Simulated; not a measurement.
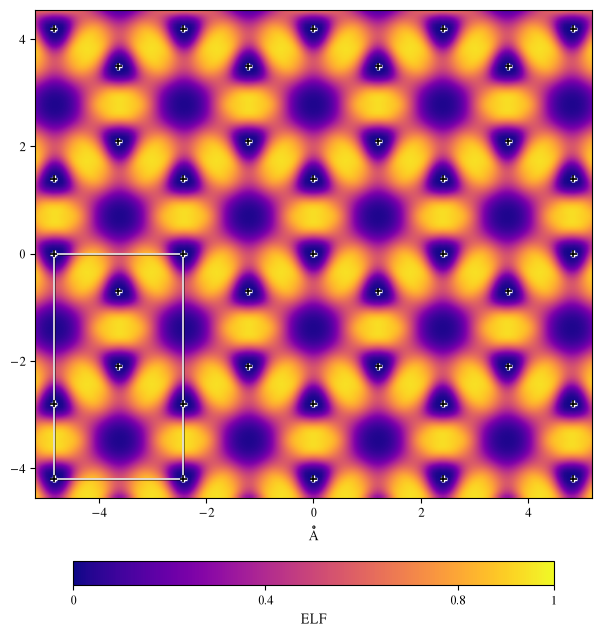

The ELF on a plane through atoms (crosses mark nuclei in the plane).

Method: Kohn-Sham DFT of a periodic cell, r2SCAN, built-in PAW.

Candidates:
A. HfO2, a = 3.56 Å, b = 3.56 Å, c = 5.17 Å, α = 90.00°, β = 90.00°, γ = 90.00°. Space group P4₂/nmc; a cell that goes back to a database of computed crystals (as listed there, or changed since), not necessarily the ambient phase; computed pressure about 4 GPa in this cell.
B. C, a = 2.42 Å, b = 4.20 Å, c = 7.08 Å, α = 90.00°, β = 90.00°, γ = 90.00°. Space group Cmme; a cell that goes back to a database of computed crystals (as listed there, or changed since), not necessarily the ambient phase; computed pressure about 12 GPa in this cell.

Which system is this?

Candidate B: C on the (001) plane of the conventional cell, which holds C. C–C (1.40 Å): the ELF peaks at about 0.95 between the atoms: localised, covalent bonding.

Time and hardware: of two timed runs behind this (inputs of 4 to 6 atoms), the shorter needed 3.4 s of wall time and the longer 44 s, on 2 threads of Intel Xeon 6975P-C (Granite Rapids) or Intel Xeon at 2.5 GHz (Skylake/Cascade Lake). The hosts were shared, so the times are rough. The program was a development build.
